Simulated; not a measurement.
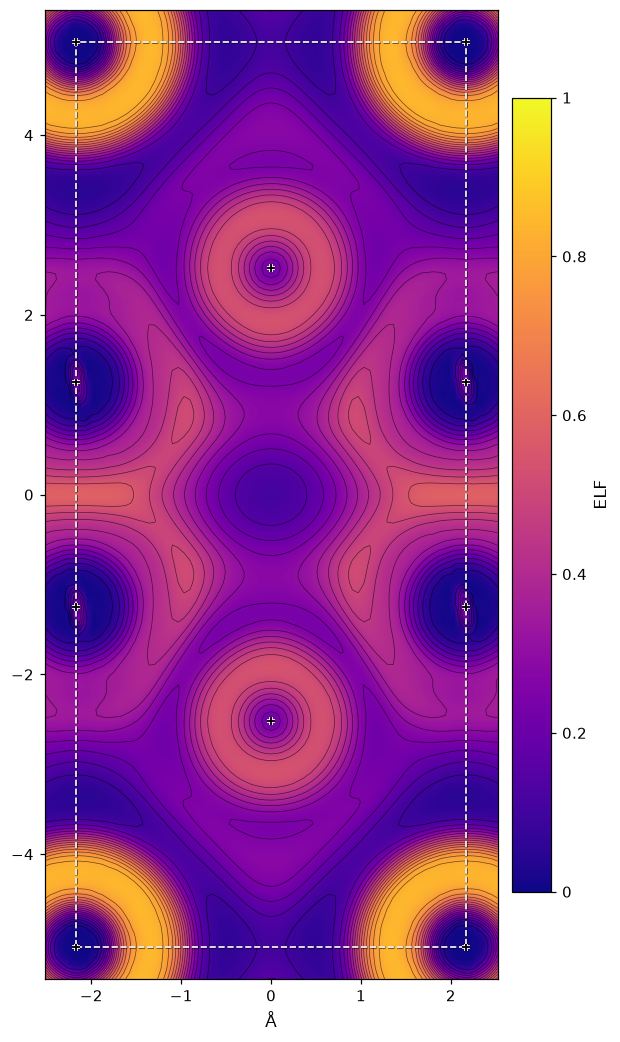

The ELF on a plane through atoms (crosses mark nuclei in the plane).

Level of theory: Kohn-Sham DFT of a periodic cell, PBEsol, built-in PAW.

Candidates:
A. TaN, a = 2.88 Å, b = 2.88 Å, c = 2.82 Å, α = 90.00°, β = 90.00°, γ = 120.00°. Space group P-6m2; computed pressure about 19 GPa in this cell.
B. BaSn₅, a = 5.36 Å, b = 5.36 Å, c = 7.03 Å, α = 90.00°, β = 90.00°, γ = 120.00°. Space group P6/mmm; a cell that goes back to a database of computed crystals (as listed there, or changed since), not necessarily the ambient phase.
C. LaGe₂Pd₂, a = 4.34 Å, b = 4.34 Å, c = 10.07 Å, α = 90.00°, β = 90.00°, γ = 90.00°. Space group I4/mmm; a cell that goes back to a database of computed crystals (as listed there, or changed since), not necessarily the ambient phase.

> Which system is this?

Candidate C: LaGe₂Pd₂ on the (010) plane of the conventional cell, which holds La, Pd and Ge. Ge–Ge (2.50 Å): the ELF reaches about 0.60 near the midpoint. Ge–Pd (2.51 Å): the ELF is about 0.30 at the midpoint; no localised pair shows between them.

Wall times: PBEsol single point (2 atoms), 2.7 s; PBEsol cell relaxation (2 runs, 5 to 6 atoms), 37 to 80 s each. They ran on one thread of Intel Xeon at 2.3 GHz. The times give a sense of scale, and aren't a controlled comparison. The hosts were shared with other jobs. The program was a development build.
